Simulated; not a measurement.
# What a change does: single-point calculation on Se

System: Se (P3₂21, 3 atoms in the cell).
Method of run A: DFT PBEsol, scalar-relativistic, plane waves, PAW, no spin polarisation.

The structure derives from an entry of the Crystallography Open Database. Text and figures count atoms from 1; the logs count them from 0 in places.

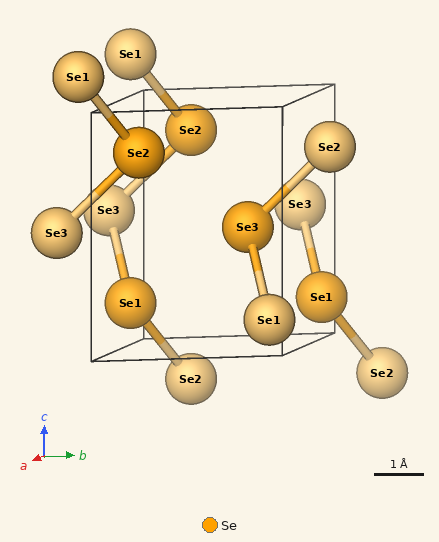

Figure 1. The input geometry (ball-and-stick view of the cell of the calculation, seen slightly off an axis; neighbours outside the cell are drawn fainter; atoms are numbered from 1 in the order of the input). An atom can appear more than once, as a periodic image.

**Input, run A**
```yaml
crystal:
  lattice:
    - [4.038468949, 0.0, 0.0]
    - [-2.0192344745, 3.4974167022, 0.0]
    - [0.0, 0.0, 5.1214644379]
  atoms:
    - { symbol: Se, position: [0.2487357193, 0.0, 0.1666666667] }
    - { symbol: Se, position: [0.0, 0.2487357193, 0.8333333333] }
    - { symbol: Se, position: [0.7512642807, 0.7512642807, 0.5] }
basis:
  ecutwfc: 420
kpoints:
  mp_grid: { grid: [12, 12, 8] }
  band_path: { path: [VBM, CBM], npoints: 2 }
hamiltonian:
  xc: pbesol
scf:
  occupations: { method: gaussian, width: 0.02 }
output:
  forces: true
  stress: true
  eigenvalues: true
checkpoint:
  read: start.run
  write: ck
  compress: false
  write_wavefunctions: false
  write_every: 100000
```

Launched with:
```bash
dft run input.yaml --threads 1 --pin off --max-ram 2560MiB --backend cpu --events-out ev --progress --plain --runs-dir out
```

Hardware: 1 thread of AMD EPYC (Zen 5), 16 GiB of memory available, shared host.

**Output, shortened to warnings, some set-up lines, iterations and results (run A)**
```
Basis set: ecut = 420 eV, 1409 PW (Γ), exchange–correlation on 54×54×72 points (8 copies of the dense FFT grid, shifted against one another)
Symmetry: 6 space group operations
k-points: 131 of 1152 (time reversal used)
Initial density: read from a saved state, or passed on in memory by an earlier SCF of this step, an earlier step, the calling program or the single point that the run made first
[...]
SCF iter   1: F=—  HF=-16272.621230 eV  |F-HF|=—  |Δ(HF+E_count)|=         —  Δρ=5.99e-6  dr2=2.53e-8  ethr=1.94e-7  ⟨swp⟩=2.9  Hψ=24662  notcnv=0
SCF iter   2: F=-16272.621230 eV  HF=-16272.621230 eV  |F-HF|=4.89e-9  |Δ(HF+E_count)|=   6.52e-9  Δρ=3.21e-6  dr2=6.83e-9  ethr=5.28e-11  ⟨swp⟩=6.0  Hψ=16526  notcnv=0
SCF 1 converged in 2 iterations: F = -16272.621230 eV  dr2 = 6.83e-9
NSCF: frozen V_eff on 34 k-points
NSCF: frozen V_eff on 34 k-points
NSCF: frozen V_eff on 34 k-points
NSCF: frozen V_eff on 34 k-points
NSCF: frozen V_eff on 7 k-points
NSCF: frozen V_eff on 14 k-points
NSCF: frozen V_eff on 34 k-points
NSCF: frozen V_eff on 13 k-points
NSCF: frozen V_eff on 20 k-points
NSCF: frozen V_eff on 10 k-points
NSCF: frozen V_eff on 22 k-points
NSCF: frozen V_eff on 22 k-points
NSCF: frozen V_eff on 10 k-points
NSCF: frozen V_eff on 4 k-points
NSCF: frozen V_eff on 10 k-points
NSCF: frozen V_eff on 10 k-points
NSCF: frozen V_eff on 4 k-points
NSCF: frozen V_eff on 10 k-points
NSCF: frozen V_eff on 10 k-points
NSCF: frozen V_eff on 10 k-points
NSCF: frozen V_eff on 4 k-points
NSCF: frozen V_eff on 3 k-points
SCF converged after 2 iterations
Free energy (F): -16272.621230 eV
Harris-Foulkes:  -16272.621230 eV  (|F-HF|=4.89e-9)
Internal energy: -16272.621230 eV  (E = F + TS)
E sigma→0 (E₀):  -16272.621230 eV
Fermi energy:    8.729776 eV
--- Per-component energies (eV) ---
  E_band       = -1158.542616
  E_kinetic    = 351.382211
  E_local      = -7145.333358  (includes V_loc(G=0)·N_el)
  E_nonlocal   = -1773.645548
  E_hartree    = 3526.223362
  E_xc         = -308.443838
  E_vxc        = -292.160036  (∫ρ·V_xc dr)
  E_paw        = -5605.718297  (= ΣΔE_a)
  E_vpaw       = 648.768405  (= ΣTr[D̂ρ^β])
  E_aug_tail   = -0.001813  (compensation charges beyond the density's cutoff)
  E_ewald      = -5320.109300
  E_core_change = 3.025351  (= ΣΔE_core)
  E_smearing   = -0.000000  (= −TS)
  E_closure    = -0.000000  (closes the sum)
  Σ components = -16272.621230   (vs F -16272.621230, Δ=0.00e0)
--- Forces (eV/Å), atoms counted from 1 ---
  atom   1  Se    -0.00094022     0.00000000     0.00000000
  atom   2  Se     0.00047011    -0.00081425    -0.00000000
  atom   3  Se     0.00047011     0.00081425     0.00000000
  max |Σ_I F_I| component: 5.67e-17 eV/Å
--- Stress (GPa, compression-positive) ---
       -0.006078       0.000000       0.000000
        0.000000      -0.006078       0.000000
        0.000000       0.000000      -0.002123
  P = ⅓ Tr σ = -0.0048 GPa (-0.048 kbar)
```

For run B the input was changed thus:
```diff
-    - [4.038468949, 0.0, 0.0]
-    - [-2.0192344745, 3.4974167022, 0.0]
-    - [0.0, 0.0, 5.1214644379]
+    - [3.876930191, 0.0, 0.0]
+    - [-1.9384650955, 3.3575200341, 0.0]
+    - [0.0, 0.0, 4.9166058604]
-    - { symbol: Se, position: [0.2487357193, 0.0, 0.1666666667] }
-    - { symbol: Se, position: [0.0, 0.2487357193, 0.8333333333] }
-    - { symbol: Se, position: [0.7512642807, 0.7512642807, 0.5] }
+    - { symbol: Se, position: [0.2705828582, 0.0, 0.1666666667] }
+    - { symbol: Se, position: [0.0, 0.2705828582, 0.8333333333] }
+    - { symbol: Se, position: [0.7294171418, 0.7294171418, 0.5] }
```

What does this change do to the results?

With the same functional and potentials, run B lies 46.0 meV per atom higher. The gap on the mesh goes from 0.45 to 0.16 eV. The pressure goes from 0.00 to 6.19 GPa. The volume per atom goes from 24.11 to 21.33 Å³. The plane waves at Γ go from 1409 to 1277.

**Output, shortened to warnings, some set-up lines, iterations and results (run B)**
```
Basis set: ecut = 420 eV, 1277 PW (Γ), exchange–correlation on 54×54×72 points (8 copies of the dense FFT grid, shifted against one another)
Symmetry: 6 space group operations
k-points: 131 of 1152 (time reversal used)
Initial density: read from a saved state, or passed on in memory by an earlier SCF of this step, an earlier step, the calling program or the single point that the run made first
[...]
SCF iter   1: F=—  HF=-16272.483091 eV  |F-HF|=—  |Δ(HF+E_count)|=         —  Δρ=5.27e-6  dr2=8.88e-9  ethr=6.98e-8  ⟨swp⟩=3.0  Hψ=25844  notcnv=0
SCF iter   2: F=-16272.483091 eV  HF=-16272.483091 eV  |F-HF|=9.09e-12  |Δ(HF+E_count)|=   4.77e-8  Δρ=3.36e-6  dr2=3.80e-9  ethr=1.85e-11  ⟨swp⟩=6.1  Hψ=16838  notcnv=0
SCF 1 converged in 2 iterations: F = -16272.483091 eV  dr2 = 3.80e-9
NSCF: frozen V_eff on 34 k-points
NSCF: frozen V_eff on 34 k-points
NSCF: frozen V_eff on 34 k-points
NSCF: frozen V_eff on 34 k-points
NSCF: frozen V_eff on 34 k-points
NSCF: frozen V_eff on 9 k-points
NSCF: frozen V_eff on 18 k-points
NSCF: frozen V_eff on 28 k-points
NSCF: frozen V_eff on 22 k-points
NSCF: frozen V_eff on 18 k-points
NSCF: frozen V_eff on 12 k-points
NSCF: frozen V_eff on 12 k-points
NSCF: frozen V_eff on 18 k-points
NSCF: frozen V_eff on 10 k-points
NSCF: frozen V_eff on 4 k-points
NSCF: frozen V_eff on 10 k-points
NSCF: frozen V_eff on 10 k-points
NSCF: frozen V_eff on 10 k-points
NSCF: frozen V_eff on 4 k-points
NSCF: frozen V_eff on 10 k-points
NSCF: frozen V_eff on 12 k-points
NSCF: frozen V_eff on 4 k-points
NSCF: frozen V_eff on 3 k-points
SCF converged after 2 iterations
Free energy (F): -16272.483091 eV
Harris-Foulkes:  -16272.483091 eV  (|F-HF|=9.09e-12)
Internal energy: -16272.483091 eV  (E = F + TS)
E sigma→0 (E₀):  -16272.483091 eV
Fermi energy:    10.842190 eV
--- Per-component energies (eV) ---
  E_band       = -1073.654242
  E_kinetic    = 355.140523
  E_local      = -6678.851577  (includes V_loc(G=0)·N_el)
  E_nonlocal   = -1773.472839
  E_hartree    = 3334.683915
  E_xc         = -310.611026
  E_vxc        = -295.002311  (∫ρ·V_xc dr)
  E_paw        = -5605.492753  (= ΣΔE_a)
  E_vpaw       = 649.168671  (= ΣTr[D̂ρ^β])
  E_aug_tail   = -0.001805  (compensation charges beyond the density's cutoff)
  E_ewald      = -5596.902881
  E_core_change = 3.025351  (= ΣΔE_core)
  E_smearing   = -0.000000  (= −TS)
  E_closure    = -0.000000  (closes the sum)
  Σ components = -16272.483091   (vs F -16272.483091, Δ=0.00e0)
--- Forces (eV/Å), atoms counted from 1 ---
  atom   1  Se     0.00341074    -0.00000000    -0.00000000
  atom   2  Se    -0.00170537     0.00295378     0.00000000
  atom   3  Se    -0.00170537    -0.00295378    -0.00000000
  max |Σ_I F_I| component: 3.24e-17 eV/Å
--- Stress (GPa, compression-positive) ---
        4.974747       0.000000       0.000000
        0.000000       4.974747      -0.000000
        0.000000      -0.000000       8.625367
  P = ⅓ Tr σ = 6.1916 GPa (61.916 kbar)
```

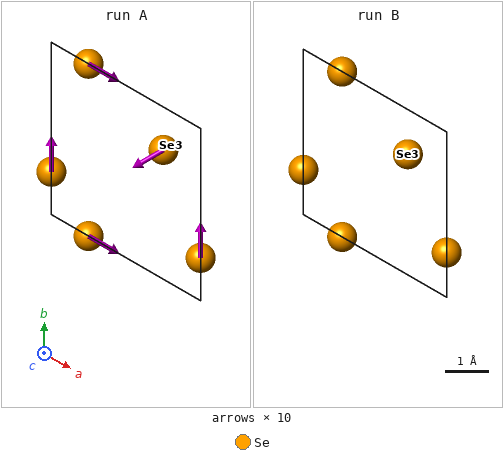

Figure 2. The two input geometries at one scale (ball-and-stick view of the cell of the calculation, along the c axis). The pink arrows on the first give the shifts of the atoms relative to the cell, with their mean removed, magnified 10 times. The largest moves relative to the cell, 0.085 Å, are those of Se atoms. (The mean shift of all atoms is removed.) Cell: a = b 4.038 → 3.877 Å (−4.0 %), c 5.121 → 4.917 Å (−4.0 %). Volume −11.5 %. Among the contacts that change: Se–Se 2.438 → 2.447 Å.

**The two runs side by side**

```tsv
quantity	run A	run B
outcome	converged	converged
free energy per atom (eV)	−5424.2071	−5424.1610
gap on the mesh (eV)	0.45	0.16
pressure (GPa)	0.00	6.19
volume per atom (Å³)	24.11	21.33
largest force (eV/Å)	0.001	0.003
irreducible k-points	131	131
plane waves at Γ	1409	1277
wall time (shared host)	12 s	12 s
```

For run B: The cell is under a pressure of 6.2 GPa at this level, so it is not at its volume of zero pressure.
